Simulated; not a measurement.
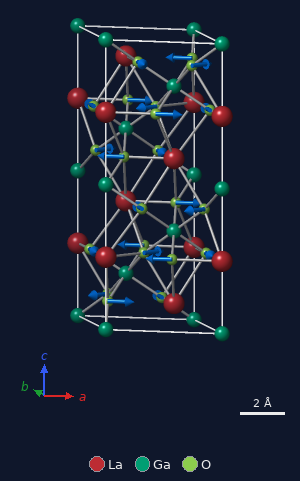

A relaxation of crystalline LaGaO₃ (built on the measured structure type). The starting structure is drawn; blue arrows show the displacements (the part carried along by the change of the cell is left out), magnified 30 times.

Style: ball-and-stick. Shown: the conventional cell (3 times the calculation's cell), slightly off an axis. Lengths and directions refer to the drawn axes.

The calculation used an electronic-structure code, DFT, r2SCAN, plane waves, PAW. Set-up: plane-wave cutoff 500 eV; k-point mesh 6 × 6 × 6; occupations fermi dirac; smearing width 0.02 eV; no spin polarisation; cell and atoms relaxed; force threshold 0.005 eV/Å.

> Atoms of which element are displaced furthest, and by how much?

Oxygen: up to 0.043 Å, against 0.000 Å for gallium.

> What did the optimiser do to the structure, and how much energy did it gain?

After 4 accepted moves (5 points after the start) the energy has fallen by 7.7 meV per atom. The largest force component goes from 0.14 to under 0.0001 eV/Å. Pressure: −4.95 GPa at the start and 0.00 GPa at the end. The SCF was repeated once at an unchanged geometry on a basis and grid sized afresh for the cell, which shifted the energy by 0.2 meV per atom at most. The largest moves relative to the cell, 0.043 Å, are those of O atoms. Ga and La stay in place. The volume changes by −3.1 %, with a = b 5.595 → 5.531 Å (−1.1 %), c 13.461 → 13.351 Å (−0.8 %). Among the contacts that change: La–O 2.791 → 2.759 Å, Ga–O 2.004 → 1.975 Å, La–O 2.412 → 2.428 Å. Bond angles that change, for instance: Ga–O–Ga 157.8° → 160.3°. The space group stays R-3c (No. 167).

Time and hardware: the r2SCAN relaxation behind this (10 atoms in its input) took 56 s (wall time) on 2 threads of AMD EPYC 7R13 (Zen 3), with a peak memory of 1.2 GiB. Command: `dft run input.yaml --threads 2 --pin off --max-ram 20275MiB --backend cpu --events-out ev --progress --plain --runs-dir out`. The host was shared, so the time is rough. The program was a development build.
